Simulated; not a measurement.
ScCrC2

Space group Pmmn; computed without spin polarisation. The cell comes from a database of computed structures, not from a measurement.

```yaml
crystal:
  lattice:
    - [3.24632, 0.00000, 0.00000]
    - [0.00000, 9.03725, 0.00000]
    - [0.00000, 0.00000, 5.66095]
  atoms:
    - { symbol: Sc, position: [0.00000, 0.75094, 0.74787] }
    - { symbol: Sc, position: [0.00000, 0.24906, 0.74787] }
    - { symbol: Sc, position: [0.50000, 0.74906, 0.25213] }
    - { symbol: Sc, position: [0.50000, 0.25094, 0.25213] }
    - { symbol: Cr, position: [0.00000, 0.50000, 0.07811] }
    - { symbol: Cr, position: [0.50000, 0.00000, 0.92189] }
    - { symbol: Cr, position: [0.00000, 0.00000, 0.40844] }
    - { symbol: Cr, position: [0.50000, 0.50000, 0.59156] }
    - { symbol: C, position: [0.00000, 0.41667, 0.41492] }
    - { symbol: C, position: [0.00000, 0.58333, 0.41492] }
    - { symbol: C, position: [0.50000, 0.08333, 0.58508] }
    - { symbol: C, position: [0.50000, 0.91667, 0.58508] }
    - { symbol: C, position: [0.00000, 0.91447, 0.08195] }
    - { symbol: C, position: [0.00000, 0.08553, 0.08195] }
    - { symbol: C, position: [0.50000, 0.58553, 0.91805] }
    - { symbol: C, position: [0.50000, 0.41447, 0.91805] }
```

These are results of DFT PBE, scalar-relativistic, plane waves, PAW, not measurements.

**How does the converged density differ from a superposition of free atoms?**

C–C (1.51 Å): Δρ is +0.26 e/Å³ at the midpoint, where it peaks: a build-up of bond charge. C–Cr (2.00 Å): Δρ is +0.09 e/Å³ at the midpoint (close to a masked core, so read it with care). C–Sc (2.39 Å): Δρ is +0.019 e/Å³ at the midpoint (close to a masked core, so read it with care). Cr–Sc (2.93 Å): Δρ is +0.007 e/Å³ at the midpoint. Over the whole cell, outside the masked cores, the largest gain, 0.26 e/Å³, lies 0.8 Å from a carbon nucleus, and the largest loss lies at the edge of the masked core of Cr. The rearranged charge, half the integral of |Δρ|, is about 0.22 e an atom.

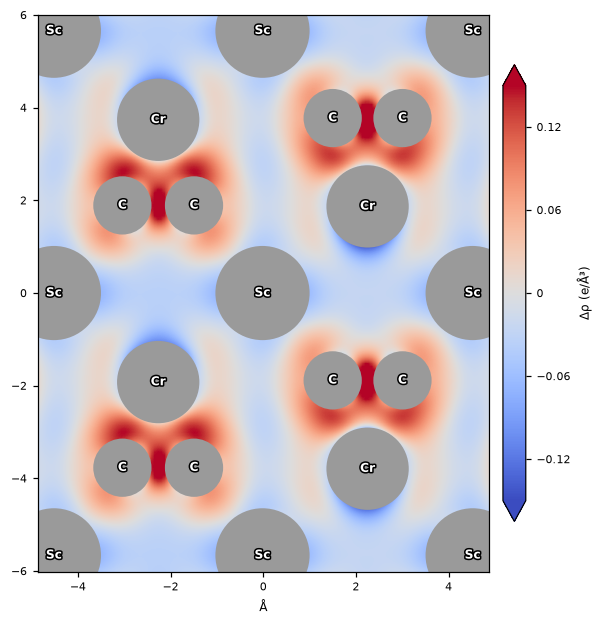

Computed deformation density: a map on the (100) plane of the conventional cell, with grey discs over the atomic cores.

Cores are masked to 1.0 Å (Sc), 0.9 Å (Cr) and 0.6 Å (C).

Core electrons are frozen (PAW), so the fields are smoothed inside the atomic spheres.

Run time: the run behind this (16 atoms in its input) took 94 s (wall time) on 4 threads of Arm Neoverse N1, with a peak memory of 1.1 GiB. The command was `dft run input.yaml --threads 4 --pin off --max-ram 8192MiB --backend cpu --events-out ev --progress --plain --runs-dir out`. The host was shared, and the program was a development build.
